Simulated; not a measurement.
Single-point calculation of SnS$_{2}$ (part 1 of 2)

- system: SnS$_{2}$ (slab, 24 atoms in the cell)
- method: DFT PBE+D3(BJ), scalar-relativistic, plane waves, PAW, no spin polarisation

The structure derives from a Materials Project entry. It belongs to a series of runs on one base structure; here: (1 0 1) slab cut from the bulk. Figures and captions count atoms from 1; the log counts them from 0 in places.

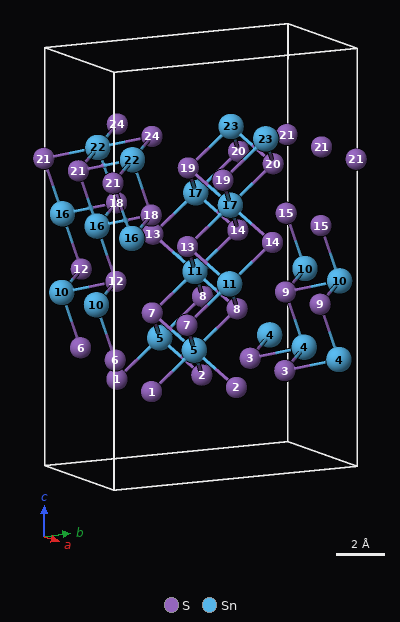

The input geometry (ball-and-stick view of the 2 × 1 repeat of the cell, with the vacuum cut short, seen slightly off an axis; atoms are numbered from 1 in the order of the input). An atom can appear more than once, as a periodic image.

## Key numbers

| quantity | value |
| --- | --- |
| outcome | converged |
| electrons treated | 208 |
| free energy | −62637.1378 eV |
| work function, top face | 5.50 eV |
| work function, bottom face | 6.49 eV |
| Fermi energy | 0.047 eV |
| gap on the k-point mesh | none (metallic) |
| work function (upper face) | 5.50 eV |
| largest force (length of the vector) | 2.013 eV/Å |
| hardware | 2 threads of Intel Xeon (Granite Rapids), 32 GiB of memory available, shared host |
| wall time | 97 s (CPU time 3.2 min) |
| peak memory | 2.5 GiB |

## Notes

Warnings of the run: the k-point mesh lowers the symmetry that the run can use; the exchange-correlation potential is rough where the density is thin.

## Input file
```yaml
crystal:
  lattice:
    - [3.6685057108, 0.0, 0.0]
    - [-1.8342528554, 12.0780132034, 0.0]
    - [0.0, 0.0, 25.9716465763]
  atoms:
    - { symbol: S, position: [0.138539608, 0.2770792159, 0.2887764539] }
    - { symbol: S, position: [0.7682093363, 0.5364186727, 0.298158246] }
    - { symbol: S, position: [0.3943055121, 0.7886110242, 0.3084462301] }
    - { symbol: Sn, position: [0.9648506421, 0.9297012842, 0.3328210113] }
    - { symbol: Sn, position: [0.2206165462, 0.4412330925, 0.3524907875] }
    - { symbol: S, position: [0.5355070487, 0.0710140974, 0.3571675746] }
    - { symbol: S, position: [0.6731350327, 0.3462700653, 0.4067951111] }
    - { symbol: S, position: [0.302804761, 0.6056095221, 0.4161769032] }
    - { symbol: S, position: [0.9289009368, 0.8578018736, 0.4264648873] }
    - { symbol: Sn, position: [0.4994460668, 0.9988921337, 0.4508396684] }
    - { symbol: Sn, position: [0.7552119709, 0.5104239419, 0.4705094446] }
    - { symbol: S, position: [0.0701024734, 0.1402049468, 0.4751862318] }
    - { symbol: S, position: [0.2077304574, 0.4154609148, 0.5248137682] }
    - { symbol: S, position: [0.8374001858, 0.6748003715, 0.5341955604] }
    - { symbol: S, position: [0.4634963615, 0.926992723, 0.5444835444] }
    - { symbol: Sn, position: [0.0340414915, 0.0680829831, 0.5688583256] }
    - { symbol: Sn, position: [0.2898073957, 0.5796147913, 0.5885281018] }
    - { symbol: S, position: [0.6046978981, 0.2093957962, 0.5932048889] }
    - { symbol: S, position: [0.7423258821, 0.4846517642, 0.6428324254] }
    - { symbol: S, position: [0.3719956105, 0.7439912209, 0.6522142175] }
    - { symbol: S, position: [0.9980917862, 0.9961835724, 0.6625022016] }
    - { symbol: Sn, position: [0.5686369163, 0.1372738325, 0.6868769828] }
    - { symbol: Sn, position: [0.8244028204, 0.6488056407, 0.706546759] }
    - { symbol: S, position: [0.1392933228, 0.2785866457, 0.7112235461] }
basis:
  ecutwfc: 420
kpoints:
  mp_grid: { grid: [7, 3, 1] }
hamiltonian:
  xc: pbe
  dispersion: d3bj
scf:
  occupations: { method: gaussian, width: 0.05 }
output:
  forces: true
  stress: true
  eigenvalues: true
  write_density: true
  write_potential: true
  elf: true
  volumetric_format: npy
efield:
  axis: 3
  dipole_correction: true
  ramp_width: 0.04
```

Launched with:
```bash
dft run input.yaml --threads 2 --pin off --max-ram 5120MiB --backend cpu --events-out ev --progress --plain --runs-dir out
```

## What the program printed
```
Warning: crystal.symmetry: narrowed to the stabiliser of the k-point mesh — unitary ops 2 → 1; excluded 1 operation that carries a point of the 7×3×1 mesh (shift [0, 0, 0]) off the mesh (the run samples exactly the mesh kpoints.mp_grid names, as under crystal.symmetry.detect: false, and its converged state has the mesh's symmetry, not the crystal's; ε∞, the Born charges and the force constants of a linear response (`dielectric:` by the response, `phonons.method: dfpt`) are averaged over those of the crystal's operations that the state keeps within a tolerance, where `mesh_tensors`, `unaveraged_element` or `gamma_mean_max_change_ev_ang2` stands beside them; a row that `dielectric.field_direction` solves alone is averaged likewise, with nothing beside; a Γ-centred mesh of equal divisions is mapped onto itself by every operation and keeps the whole group, as does a half-shifted one under kpoints.further_shifts: images)
Engine: dft, x86_64-unknown-linux-gnu
Pseudopotentials: kind: paw
Pseudopotential: S, paw, valence charge 6, recommended cutoff 420 eV (normal), S.paw
Pseudopotential: Sn, paw, valence charge 14, recommended cutoff 420 eV (normal), Sn.paw
Functional definition: PBE
  parameter kappa = 0.804
  parameter beta = 0.06672455060314922
  exchange = pbe_x(kappa = kappa, mu = beta*pi^2/3)
  correlation = pbe_c(beta = beta)
Crystal: 24 atoms, lattice volume = 1150.758 Å³
Basis set: ecut = 420 eV, 22469 PW (Γ), exchange–correlation on 50×180×360 points (8 copies of the dense FFT grid, shifted against one another)
Bands: 128, of which v1, the nominal top of the filled ones, is band 104 counted from 1 (103 counted from 0)
Symmetry: 1 space group operations
k-points: 11 of 21 (time reversal used)
Non-local potential: S, projectors of the file, l = 0: 2, l = 1: 2, l = 2: 2
Non-local potential: Sn, projectors of the file, l = 0: 2, l = 1: 2, l = 2: 2, l = 3: 2
PAW form: soft (Blöchl's): semilocal exchange-correlation on the pseudo side does not see the compensation charge
PAW one-centre angular grid: S, 110 points (default); XC on 64 Gauss nodes
PAW one-centre angular grid: Sn, 590 points (default); XC on 64 Gauss nodes
Initial density: superposition of atomic densities (neutral atoms: chi_scale 0, normalization atom), corrected by the library's trained network
Initial wavefunctions: pseudopotential atomic-orbital guess
Functional: x = pbe(κ = 0.804, μ = 0.2195149727645171), c = pbe(β = 0.06672455060314922)
SCF iter   1: F=—  HF=-62637.211373 eV  |F-HF|=—  |Δ(HF+E_count)|=         —  Δρ=2.81e-3  dr2=4.31e-1  ethr=1.77e-3  p=0.336 e·Å  D=5.29e-2 V/Å  ΔV_dip=-1.37 eV  dr2_dipole=1.12e-1  V_vac-E_F(+/−)=5.04/6.41 eV  ⟨swp⟩=7.7  Hψ=6567  notcnv=0  defer=69
efield: sawtooth ramp at fractional position 0.9800 (placed from the atoms, in the widest stretch of the axis that holds none; the zero of the levels goes with the place), width 0.0400; the density the first Hamiltonian is built on has a dipole p = 0.336 e·Å; the dipole correction subtracts the counter field D = 5.29e-2 V/Å, which shifts the + side's vacuum level by -1.37 eV against the − side's; the planar-averaged density in the ramp window peaks in size at 6.4e-6 e/Å³
preconditioner: auto → LDOS  [insulator: Δε(μ)=0.207 eV  Ē_g=14.938 eV  σ=0.050 eV  W_gap=0.62  n_scr=166 (ndim 8)  ℏωp=15.8 eV  f_vac=0.482  D(μ)=9.66/eV (n_scr^D=38)  ε∞_Penn≈2.1  β→1.0]
SCF iter   2: F=—  HF=-62637.375295 eV  |F-HF|=—  |Δ(HF+E_count)|=   1.64e-1  Δρ=7.91e-3  dr2=1.39e1  ethr=2.07e-4  p=0.103 e·Å  D=1.63e-2 V/Å  ΔV_dip=-0.42 eV  dr2_dipole=9.13e0  V_vac-E_F(+/−)=5.88/6.31 eV  ⟨swp⟩=3.0  Hψ=2196  notcnv=0  defer=176  recentre
SCF iter   3: F=—  HF=-62637.185307 eV  |F-HF|=—  |Δ(HF+E_count)|=   1.90e-1  Δρ=2.34e-3  dr2=3.38e-1  ethr=2.07e-4  p=0.330 e·Å  D=5.20e-2 V/Å  ΔV_dip=-1.35 eV  dr2_dipole=1.00e-1  V_vac-E_F(+/−)=5.07/6.42 eV  ⟨swp⟩=4.3  Hψ=2001  notcnv=0  defer=167
SCF iter   4: F=—  HF=-62637.181494 eV  |F-HF|=—  |Δ(HF+E_count)|=   3.81e-3  Δρ=1.92e-3  dr2=2.76e-1  ethr=1.63e-4  p=0.349 e·Å  D=5.49e-2 V/Å  ΔV_dip=-1.43 eV  dr2_dipole=1.24e-1  V_vac-E_F(+/−)=5.01/6.44 eV  ⟨swp⟩=1.4  Hψ=1632  notcnv=0  defer=155
SCF iter   5: F=—  HF=-62637.160708 eV  |F-HF|=—  |Δ(HF+E_count)|=   2.08e-2  Δρ=1.20e-3  dr2=1.43e-1  ethr=1.33e-4  p=0.316 e·Å  D=4.96e-2 V/Å  ΔV_dip=-1.29 eV  dr2_dipole=6.79e-2  V_vac-E_F(+/−)=5.17/6.46 eV  ⟨swp⟩=2.0  Hψ=1469  notcnv=0  defer=155
SCF iter   6: F=—  HF=-62637.154480 eV  |F-HF|=—  |Δ(HF+E_count)|=   6.23e-3  Δρ=1.01e-3  dr2=1.07e-1  ethr=6.88e-5  p=0.310 e·Å  D=4.88e-2 V/Å  ΔV_dip=-1.27 eV  dr2_dipole=5.84e-2  V_vac-E_F(+/−)=5.20/6.46 eV  ⟨swp⟩=1.0  Hψ=1243  notcnv=0  defer=155
SCF iter   7: F=—  HF=-62637.147720 eV  |F-HF|=—  |Δ(HF+E_count)|=   6.76e-3  Δρ=7.62e-4  dr2=6.73e-2  ethr=5.12e-5  p=0.297 e·Å  D=4.68e-2 V/Å  ΔV_dip=-1.21 eV  dr2_dipole=3.85e-2  V_vac-E_F(+/−)=5.26/6.47 eV  ⟨swp⟩=1.0  Hψ=1243  notcnv=0  defer=155
SCF iter   8: F=—  HF=-62637.142004 eV  |F-HF|=—  |Δ(HF+E_count)|=   5.72e-3  Δρ=5.66e-4  dr2=3.15e-2  ethr=3.24e-5  p=0.276 e·Å  D=4.34e-2 V/Å  ΔV_dip=-1.13 eV  dr2_dipole=1.69e-2  V_vac-E_F(+/−)=5.36/6.48 eV  ⟨swp⟩=1.0  Hψ=1243  notcnv=0  defer=155
SCF iter   9: F=—  HF=-62637.139956 eV  |F-HF|=—  |Δ(HF+E_count)|=   2.05e-3  Δρ=3.72e-4  dr2=1.58e-2  ethr=1.51e-5  p=0.267 e·Å  D=4.20e-2 V/Å  ΔV_dip=-1.09 eV  dr2_dipole=8.92e-3  V_vac-E_F(+/−)=5.40/6.49 eV  ⟨swp⟩=1.0  Hψ=1383  notcnv=0  defer=158
SCF iter  10: F=—  HF=-62637.138007 eV  |F-HF|=—  |Δ(HF+E_count)|=   1.95e-3  Δρ=1.40e-4  dr2=4.40e-4  ethr=7.58e-6  p=0.243 e·Å  D=3.82e-2 V/Å  ΔV_dip=-0.99 eV  dr2_dipole=1.35e-5  V_vac-E_F(+/−)=5.50/6.50 eV  ⟨swp⟩=2.0  Hψ=1456  notcnv=0  defer=158
SCF iter  11: F=—  HF=-62637.138052 eV  |F-HF|=—  |Δ(HF+E_count)|=   4.43e-5  Δρ=9.62e-5  dr2=6.66e-4  ethr=2.11e-7  p=0.246 e·Å  D=3.88e-2 V/Å  ΔV_dip=-1.01 eV  dr2_dipole=2.14e-4  V_vac-E_F(+/−)=5.49/6.49 eV  ⟨swp⟩=2.0  Hψ=1954  notcnv=0  defer=162
SCF iter  12: F=—  HF=-62637.138008 eV  |F-HF|=—  |Δ(HF+E_count)|=   4.37e-5  Δρ=5.84e-5  dr2=1.75e-4  ethr=2.11e-7  p=0.244 e·Å  D=3.84e-2 V/Å  ΔV_dip=-1.00 eV  dr2_dipole=1.81e-5  V_vac-E_F(+/−)=5.49/6.49 eV  ⟨swp⟩=1.1  Hψ=1241  notcnv=0  defer=162
SCF iter  13: F=—  HF=-62637.138005 eV  |F-HF|=—  |Δ(HF+E_count)|=   3.08e-6  Δρ=3.47e-5  dr2=5.40e-5  ethr=8.40e-8  p=0.243 e·Å  D=3.83e-2 V/Å  ΔV_dip=-0.99 eV  dr2_dipole=3.84e-7  V_vac-E_F(+/−)=5.50/6.49 eV  ⟨swp⟩=1.2  Hψ=1242  notcnv=0  defer=162
SCF iter  14: F=—  HF=-62637.137837 eV  |F-HF|=—  |Δ(HF+E_count)|=   1.68e-4  Δρ=2.31e-5  dr2=3.56e-5  ethr=2.59e-8  p=0.244 e·Å  D=3.84e-2 V/Å  ΔV_dip=-1.00 eV  dr2_dipole=1.04e-5  V_vac-E_F(+/−)=5.49/6.49 eV  ⟨swp⟩=2.0  Hψ=1565  notcnv=0  defer=163
SCF iter  15: F=—  HF=-62637.137835 eV  |F-HF|=—  |Δ(HF+E_count)|=   2.00e-6  Δρ=1.05e-5  dr2=4.00e-6  ethr=1.71e-8  p=0.244 e·Å  D=3.83e-2 V/Å  ΔV_dip=-0.99 eV  dr2_dipole=2.53e-7  V_vac-E_F(+/−)=5.50/6.49 eV  ⟨swp⟩=1.7  Hψ=1257  notcnv=0  defer=163
SCF iter  16: F=—  HF=-62637.137835 eV  |F-HF|=—  |Δ(HF+E_count)|=   5.85e-8  Δρ=5.94e-6  dr2=1.56e-6  ethr=1.92e-9  p=0.244 e·Å  D=3.83e-2 V/Å  ΔV_dip=-1.00 eV  dr2_dipole=1.12e-7  V_vac-E_F(+/−)=5.50/6.49 eV  ⟨swp⟩=2.0  Hψ=1487  notcnv=0  defer=163
SCF iter  17: F=—  HF=-62637.137835 eV  |F-HF|=—  |Δ(HF+E_count)|=   2.48e-8  Δρ=3.38e-6  dr2=6.58e-7  ethr=7.51e-10  p=0.244 e·Å  D=3.83e-2 V/Å  ΔV_dip=-1.00 eV  dr2_dipole=8.23e-8  V_vac-E_F(+/−)=5.50/6.49 eV  ⟨swp⟩=2.0  Hψ=1651  notcnv=0  defer=163
SCF iter  18: F=—  HF=-62637.137835 eV  |F-HF|=—  |Δ(HF+E_count)|=   1.84e-8  Δρ=1.82e-6  dr2=1.38e-7  ethr=3.17e-10  p=0.244 e·Å  D=3.83e-2 V/Å  ΔV_dip=-1.00 eV  dr2_dipole=2.19e-9  V_vac-E_F(+/−)=5.50/6.49 eV  ⟨swp⟩=2.0  Hψ=1512  notcnv=0  defer=163
SCF iter  19: F=-62637.137835 eV  HF=-62637.137835 eV  |F-HF|=1.61e-8  |Δ(HF+E_count)|=   2.81e-9  Δρ=8.72e-7  dr2=3.18e-8  ethr=4.81e-11  p=0.244 e·Å  D=3.83e-2 V/Å  ΔV_dip=-1.00 eV  dr2_dipole=5.99e-12  V_vac-E_F(+/−)=5.50/6.49 eV  ⟨swp⟩=25.2  Hψ=12531  notcnv=0
SCF 1 converged in 19 iterations: F = -62637.137835 eV  dr2 = 3.18e-8
  greatest PAW one-centre occupation: 0.993 electrons in one spin orbital (limit 2), on the Sn atom at site 4 (counted from 0), in its partial waves of l = 2
```

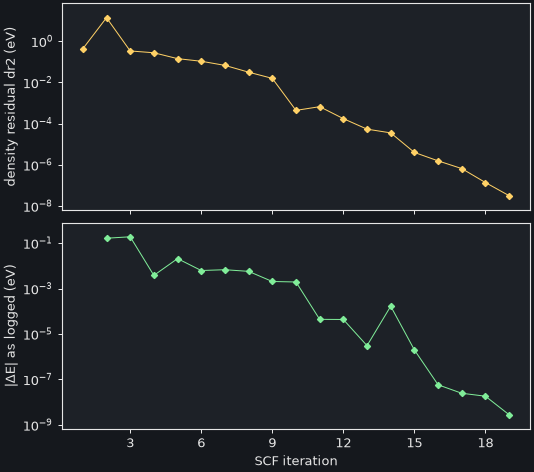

Convergence of the self-consistent field: density residual dr2 and size of the energy change against the SCF iteration. The residual comes down, with one marked jump up, by a factor of about 30, at step 2.

```
WARN: The output density's exchange-correlation potential varies sharply where the density is thin. Do not read a vacuum level from v_tot or v_xc, or from such a field of the output density. On a cell that repeats whose density bears no net charge and no dipole along the vacuum's axis use v_es (v_loc + v_h of the components); under efield.dipole_correction with no amplitude use v_es + v_field, which holds any external_charges[].barrier, or the levels of the report's work_function block, which leave it out; under a non-zero efield.amplitude the vacuum is tilted and has no level; on a cell that repeats and bears such a dipole with no correction it is tilted too, and efield.dipole_correction with no amplitude gives each side of its ramp a level where efield: is served; in a cell that repeats whose density bears a net charge (total_charge, or a fill off its count) it is curved and has none; of a slab under crystal.periodic whose density bears no net charge use v_es, which has a level on each side, short of where the two are joined; of another it falls or rises all the way out and has none; of a slab beside external_charges read slab_vacuum_level instead, which it has where they leave it neutral. The grid or the basis barely resolves most such structure, and the values can differ between equally converged runs; as a rule a tighter scf.convergence.dr2_threshold does not remove it. Where the density itself ripples (under the LDA too) a higher basis.ecutwfc lessens it. The files hold the spikes' plane waves up to the density's cutoff. Files: v_tot_of_output_density and the like, and their columns of v_z.tsv (output.write_potential); v_xc_of_output_density and the like, and their columns of v_comp_z.tsv (output.write_potential_components). Measured: with its Gaussian average of σ = 0.25 Å subtracted twice, the exchange-correlation potential is over 0.1 eV at 89 of the grid points where the equally averaged density (valence and model cores) is under 1e-3 e/Å³, and 0.270 eV at the most among them, at an averaged density of 9.7e-4 e/Å³. The input density's (outcome.potential() and, of a run that writes arrays, v_tot and v_xc) is over 0.1 eV, so measured, at 90 points of its own thin density, 0.270 eV at the most. See output.write_potential in the manual, Limitations
SCF converged after 19 iterations
Free energy (F): -62637.137835 eV
Harris-Foulkes:  -62637.137835 eV  (|F-HF|=1.61e-8)
Internal energy: -62637.126587 eV  (E = F + TS)
E sigma→0 (E₀):  -62637.132211 eV
Entropy (-TS):   -0.011249 eV (-0.469 meV/atom)
Fermi energy:    0.047283 eV
Dipole field:    D = 0.038328 V/Å  (p = 0.243744 e·Å, saw-weighted, corrected)
Work function:   Φ+ = 5.4973 eV   Φ− = 6.4928 eV
Levels:          The Fermi level and band energies are counted from a zero that moves with the ramp; work functions are not
--- Per-component energies (eV) ---
  E_band       = -2314.907605
  E_kinetic    = 3186.354399
  E_local      = -120433.833829  (includes V_loc(G=0)·N_el)
  E_nonlocal   = 213.147985
  E_hartree    = 59920.692198
  E_xc         = -4591.825624
  E_vxc        = -2140.537355  (∫ρ·V_xc dr)
  E_paw        = -42733.133927  (= ΣΔE_a)
  E_vpaw       = -2980.168869  (= ΣTr[D̂ρ^β])
  E_aug_tail   = 0.000021  (compensation charges beyond the density's cutoff)
  E_efield     = 0.004671  (sawtooth field / dipole correction)
  E_vefield    = -1.245344  (∫n·V_field dr)
  E_ewald      = 41807.883999
  E_disp       = -6.416480  (pairwise vdW)
  E_smearing   = -0.011249  (= −TS)
  E_closure    = 0.000000  (closes the sum)
  Σ components = -62637.137835   (vs F -62637.137835, Δ=0.00e0)
```
